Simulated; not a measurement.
Input

```
crystal:
  lattice:
    - [6.620040484, 6.620040484, -6.620040484]
    - [-6.620040484, -6.620040484, -6.620040484]
    - [-6.620040484, 6.620040484, 6.620040484]
  atoms:
    - { symbol: Cd, position: [0.4906021072, 0.4986137691, 0.0002542701] }
    - { symbol: Cd, position: [0.7503288361, 0.250251045, 0.0002176039] }
    - { symbol: Cd, position: [0.7503385282, 0.7502891941, 0.5002133893] }
    - { symbol: Cd, position: [-0.0014769803, 0.7501788839, 0.2403541455] }
    - { symbol: Cd, position: [0.2502547237, 0.498454768, 0.2404820215] }
    - { symbol: Cd, position: [0.5020768913, 0.2423540395, 0.2518258084] }
    - { symbol: Cd, position: [0.7423667338, 0.0020414852, 0.2519122953] }
    - { symbol: Cd, position: [-0.0013463755, -0.0094526324, 0.0001504521] }
    - { symbol: Cd, position: [0.4905592952, 0.7502768798, 0.7484585588] }
    - { symbol: Cd, position: [0.75831527, 0.5100192919, 0.7600362379] }
    - { symbol: Cd, position: [0.0098448345, 0.5097672977, 0.5081286093] }
    - { symbol: Cd, position: [0.2503678932, 0.2502561015, 0.500218135] }
    - { symbol: Cd, position: [0.5019791987, 0.0019048964, 0.4921638978] }
    - { symbol: Cd, position: [0.0100687978, 0.2582904946, 0.7600579743] }
    - { symbol: Cd, position: [0.2503360706, -0.0096616043, 0.748378588] }
    - { symbol: Te, position: [0.2495595053, 0.5173153889, -0.0006450636], spin: 0.5 }
    - { symbol: Te, position: [0.4987330324, 0.2492772784, 8.21565e-05] }
    - { symbol: Te, position: [0.7493930843, -0.0012999372, 0.0001711108] }
    - { symbol: Te, position: [0.7512419778, 0.4997080186, 0.5012306864] }
    - { symbol: Te, position: [0.0018298391, 0.5017814705, 0.2508161152] }
    - { symbol: Te, position: [0.2503405255, 0.2492528157, 0.2486631619] }
    - { symbol: Te, position: [0.4838715513, -0.0171299521, 0.2332376522], spin: 0.5 }
    - { symbol: Te, position: [0.7493661563, 0.7503054375, 0.2486785731] }
    - { symbol: Te, position: [0.0175992278, 0.7488999686, 0.0001466925], spin: 0.5 }
    - { symbol: Te, position: [0.5008592312, 0.5018245311, 0.7517608886] }
    - { symbol: Te, position: [0.7512413782, 0.2511952232, 0.7496101289] }
    - { symbol: Te, position: [-0.0001975541, 0.251189441, 0.5012641655] }
    - { symbol: Te, position: [0.2502580384, -0.0013541976, 0.4991404659] }
    - { symbol: Te, position: [0.4987565583, 0.7502114466, 0.499195472] }
    - { symbol: Te, position: [0.0019283123, 0.0008112283, 0.7517058384] }
    - { symbol: Te, position: [0.2525307205, 0.7536987952, 0.7694917046], spin: 0.5 }
  host:
    lattice:
      - [0.0, 3.310020242, 3.310020242]
      - [3.310020242, 0.0, 3.310020242]
      - [3.310020242, 3.310020242, 0.0]
    atoms:
      - { symbol: Cd, position: [0.0, 0.0, 0.0] }
      - { symbol: Te, position: [0.25, 0.25, 0.25] }
total_charge: -2
basis:
  ecutwfc: 420
  xc_grid: 2
kpoints:
  mp_grid: { grid: [2, 2, 2], shift: [0.5, 0.5, 0.5] }
hamiltonian:
  xc: pbe
scf:
  occupations: { method: gaussian, width: 0.02 }
  lower_state_search: "off"
output:
  forces: true
  stress: false
  eigenvalues: true
  populations: true
  charged_corrections:
    defect_position: [0.25, 0.75, 0.0]
    epsilon: [[12.6122, 0.0, 0.0], [0.0, 12.6122, 0.0], [0.0, 0.0, 12.6122]]
  write_density: true
  write_potential: true
  elf: true
  volumetric_format: npy
magnetization:
  spin_polarized: true
relax:
  adjacent_minimum: "off"
  f_tol: 0.03
  max_steps: 40
```

Command:

```sh
dft run input.yaml --threads 8 --pin off --max-ram 16384MiB --backend cpu --events-out ev --progress --plain --runs-dir out
```

The fields are those of the run's last geometry, not of the input's.

The program warned that a starting moment wasn't kept; spin-polarised, but the moments vanished.

All numbers below come from DFT PBE, scalar-relativistic, plane waves, PAW.

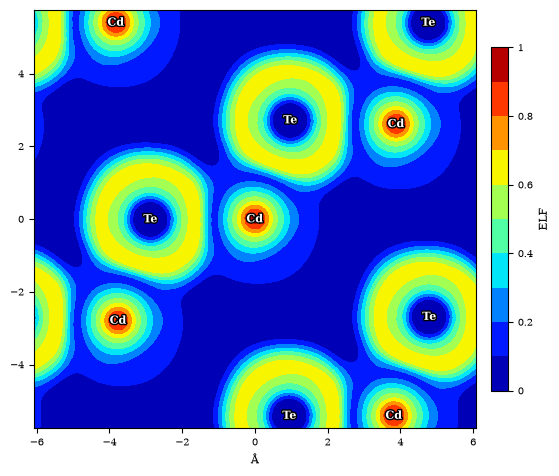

Cd15Te16 (cell charge −2, with a compensating background) (cell with a defect). ELF on the (011̄) plane of the calculation cell.

What do the fields say about this system?

Answer. The section cuts through Cd and Te sites.
Cd–Te (2.88 Å): the ELF is about 0.50 at the midpoint and 0.15 at its lowest between the atoms.
The features right at Cd lie inside the PAW spheres, where the map follows smoothed inner orbitals and isn't to be read closely.

Metal or insulator at this level of theory?

Answer. It is gapped, with a Kohn–Sham gap of 2.0 eV at the computed k-points (the band edges may lie off the mesh, which would make the gap smaller).

The PBE relaxation behind this (31 atoms in its input) needed 5.4 min (wall time) on 8 threads of Arm Neoverse V2, with a peak memory of 12 GiB. The machine was shared with other jobs. The program was a development build.
